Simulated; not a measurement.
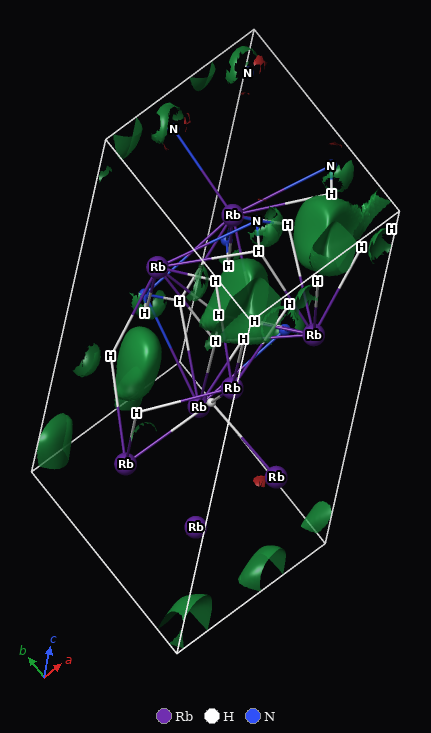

The picture shows: H on a nitrogen site in RbH2N (32-site supercell, charge −1 at the neutral defect's positions). Change of density from the neutral defect, for each electron added, positive where density is gained: green surfaces at +0.005 and red ones at −0.005 1/Å³, in the supercell (defect at the centre) seen at an oblique angle (the regions close to the nuclei are left out). Cores are masked to 1.0 Å (Rb), 0.4 Å (H) and 0.6 Å (N).

Host space group P2_1/m; k mesh 2×2×2, Gaussian smearing of 0.05 eV; spin-polarised; the charge is compensated by a uniform background, with no correction for the cell's size. The whole host distorts in the relaxation (its database cell isn't a minimum at this level), so more than the defect changes. The H atom has relaxed 1.2 Å away from where it was put; distances are from its end position. The host cell comes from a database of computed structures, not from a measurement. Periodic copies of the defect are only 7.9 Å apart, so its states may overlap. The defect started at one place with small seeded moments; other sites and spin states weren't tried.

Computed with DFT PBE, scalar-relativistic, plane waves, PAW.

In a PAW calculation such maps are meaningful between the atoms, not at the nuclei.

Where does the charge come from or go?

The map is the change of the whole density, so it holds the host's screening as well as the carrier: under 10 % of it stands above the even share that like atoms far from the site hold, and under 10 % lies on the five atoms within 2.5 Å of the site, out of 32. The largest shares are on one Rb atom 3.6 Å from the site (10 %), one Rb atom 2.8 Å from the site (under 10 %), one Rb atom 3.1 Å from the site (under 10 %) and one Rb atom 4.1 Å from the site (under 10 %).
Shares are sums over atomic cells sized by the Bader volumes.
Neither charge state keeps a moment in this calculation; in the one with an odd electron count both spins share partly filled bands, which isn't shown to be the ground state.
The charged cell has no gap at its Fermi level and the moment changes by less than the charge: the charge is exchanged largely with partly filled bands or levels, so in this small cell it isn't a clean charge state of the defect, whatever the isolated defect does.

Timing: 4 timed runs behind this (inputs of 32 atoms) took 3.7 s to 4.6 min of wall time each, on 4 threads of Arm Neoverse V1. Launch command: `dft run input.yaml --threads 4 --pin off --max-ram 10240MiB --backend cpu --events-out ev --progress --plain --runs-dir out`. The machines were shared with other jobs. The program was a development build.
